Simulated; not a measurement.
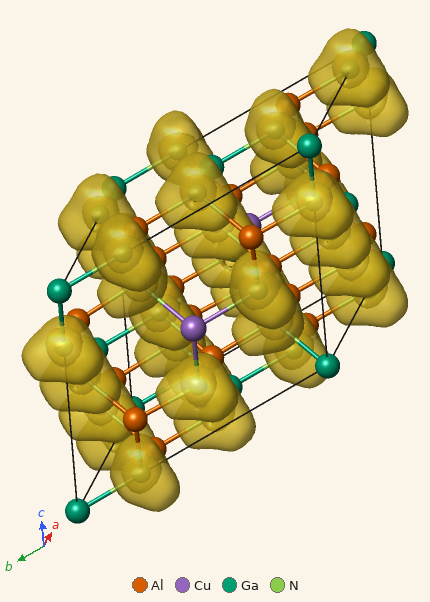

The picture shows: Al$_{12}$Ga$_{3}$CuN$_{16}$ (cell with a defect). Isosurface of the ELF at 0.75 (yellow), seen at an oblique angle. Only the valence region is drawn (cores and ρ < 0.01 e/Å³ removed). Sticks mark near contacts.

Spin-polarised.

Computed with DFT PBE, scalar-relativistic, plane waves, PAW.

In a PAW calculation such maps are meaningful between the atoms, not at the nuclei.

Q: Identify the bonds, lone pairs and shells in this picture.

A: The ELF exceeds this value in 16 regions on N in which the atom's valence shell and bonds are merged, counted in one cell of 32 atoms. Any copies at cell faces, edges or corners count once.

Values along some short contacts:
Al–N (1.90 Å): the ELF peaks at about 0.90 between the atoms. Ga–N (1.97 Å): the ELF peaks at about 0.85 in the valence shell of N, 0.7 Å from its nucleus, and is about 0.45 at the midpoint.

The PBE relaxation behind this (32 atoms in its input) needed 38 s of wall time on 4 threads of Intel Xeon Platinum 8488C (Sapphire Rapids), with a peak memory of 1.2 GiB. The host was shared, so the time is rough. The program was a development build.
